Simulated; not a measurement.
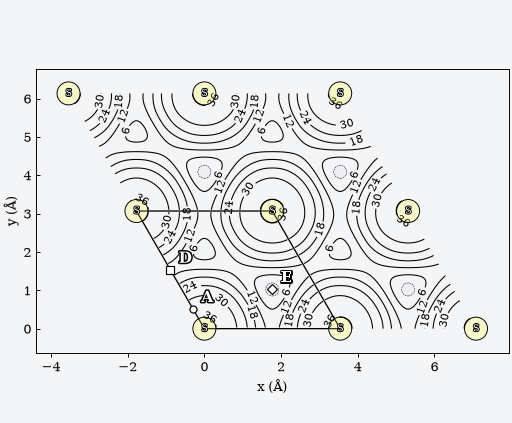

N₂ on a two-dimensional sheet of PtS₂ (1T type) (3 atoms of substrate and one adsorbate in a 1 × 1 cell). N2 is moved over the surface cell; relaxed at each place: the height of the adsorbate's atoms and the top layer of the substrate; the origin of the map has the adsorbate above S3. Places are given modulo a cell vector. The map is drawn in real space over the plane of the surface. The grid has 6 × 6 points; 10 points were computed and 26 follow by symmetry. Energies: meV, counted from the lowest grid point. With one adsorbate in each 1 × 1 cell, its nearest image is 3.5 Å away, so neighbouring adsorbates interact. All numbers below come from DFT PBE+D3(BJ), scalar-relativistic, plane waves, PAW. Settings: cutoff 420 eV, k-mesh 9×9×1, gaussian smearing 0.05 eV, no spin polarisation.

In the figure: contour lines labelled in meV, labelled circles for the atoms of the top layer and small ones for the second layer, the outline of one cell of the 2 × 2 shown, lettered points. Between grid points the surface is interpolated.

Rank the lettered points by energy, lowest first.

E (0.0 meV), D (10.5 meV), A (33.6 meV).

What kind of point is each of D, E: minimum, saddle, maximum or slope?

D: saddle point; E: minimum. (In these two coordinates alone; a stationary point may lie a little off the grid point.)

Cost: the run behind this (5 atoms in its input) needed 26 min on one thread of Intel Xeon Platinum 8375C (Ice Lake). Command: `dft run input.yaml --threads 1 --pin off --max-ram 3072MiB --backend cpu --events-out ev --progress --plain --runs-dir out`. The host was shared, so the time is rough. The program was a development build.
